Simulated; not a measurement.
System: Ti₂Ga, space group P6_3/mmc (No. 194).

The cell holds 6 atoms.

Computed with an electronic-structure code: volume and cell lengths of one structure relaxed by several density functionals; plane waves with PAW datasets, Γ-centred k mesh. All runs: no spin polarisation.

| setting | value |
| --- | --- |
| occupations | Gaussian |
| smearing width | 0.1 eV |

The space group named is that of the starting cell.

Predict the volume by functional. The cases: PBE+D3(BJ); PBEsol; PBE.

PBE+D3(BJ) gives 15.461 Å³/atom, PBEsol 15.566 Å³/atom and PBE 16.202 Å³/atom.

| functional | volume (Å³/atom) |
| --- | --- |
| PBE+D3(BJ) | 15.461 |
| PBEsol | 15.566 |
| PBE | 16.202 |

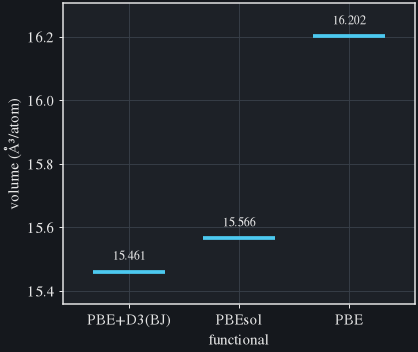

Timing: 3 of the runs behind this (inputs of 6 atoms) needed 84 s to 1.8 min of wall time each, on 1 to 2 threads of AMD EPYC 7571 (where recorded). Some hosts were shared with other jobs. The program was a development build.
